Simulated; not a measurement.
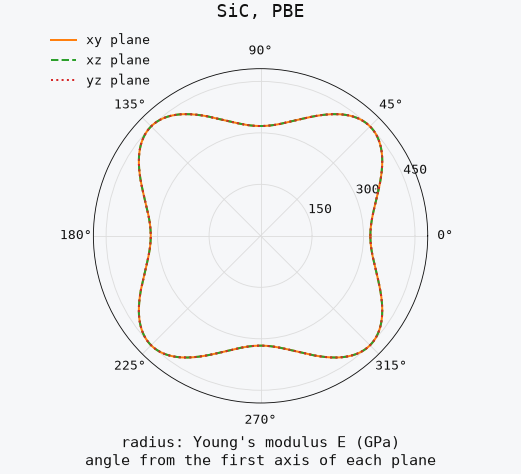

Caption: Young's modulus as a function of direction in the xy, xz and yz planes for SiC, space group F-43m (No. 216).

Over all directions E runs from 320 to 522 GPa, a ratio of 1.63. E is 320 GPa along x, y and z alike, and 522 GPa along the body diagonal x + y + z. The Hill averages are K = 213 GPa and G = 186 GPa, Poisson's ratio 0.16; K/G = 1.14.

Computed with an electronic-structure code: elastic stress-strain coefficients at zero temperature from small strains of the given cell, Voigt order xx yy zz yz xz xy, Cartesian axes of the cell vectors; plane waves with PAW datasets, Γ-centred k mesh. Level: PBE, no spin polarisation.

wave cutoff 420 eV; k mesh 10×10×10; occupations fixed; ions relaxed; strain amplitude 0.002.

Starting cell:
```xyz
2
Lattice="0.0000 2.1899 2.1899 2.1899 0.0000 2.1899 2.1899 2.1899 0.0000" Properties=species:S:1:pos:R:3 pbc="T T T"
Si    0.0000    0.0000    0.0000
C     1.0949    1.0949    1.0949
```

The PBE elastic-constant run behind this (2 atoms in its input) took 85 s (wall time) on one thread of Intel Xeon at 2.5 GHz (Skylake/Cascade Lake), with a peak memory of 0.37 GiB. The host was shared, and the program was a development build.
